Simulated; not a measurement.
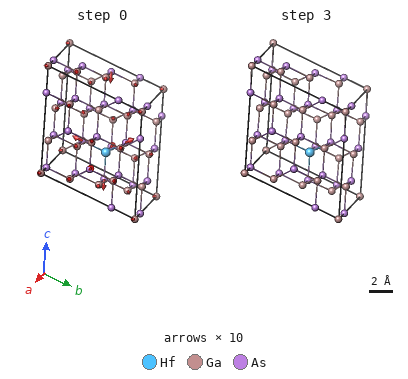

The structure of a defect cell of composition HfGa₁₅As₁₆ before (left) and after (right) a relaxation, at one scale. The red arrows give the displacements, 10 times their true length.

The picture is a ball-and-stick view of the cell of the calculation, seen slightly off an axis.

The calculation used an electronic-structure code, DFT PBEsol, scalar-relativistic, plane waves, PAW. Settings: plane-wave cutoff 420 eV; k-point mesh 2 × 2 × 2; occupations gaussian; smearing width 0.02 eV; mesh shifted by (0.5, 0.5, 0.5); collinear spin; atoms relaxed in a fixed cell; force threshold 0.03 eV/Å; at most 40 steps.

**What changed between the two?**

The largest moves, 0.11 Å, are those of As atoms. Largest moves by element: As 0.11 Å, Ga 0.04 Å. Hf stays in place. The cell stays as it was. Near-neighbour distances that change, for instance: As–Hf 2.450 → 2.559 Å, As–Ga 2.450 → 2.434 Å. Bond angles that change, for instance: As–Ga–As 109.5° → 107.3°. After 3 geometry steps the energy has fallen by 0.328 eV per cell of the calculation. The largest force component goes from 0.8 to 0.0024 eV/Å. The run took 110 s on 8 threads of Arm Neoverse V2, on a shared host, peak memory 4.1 GiB.
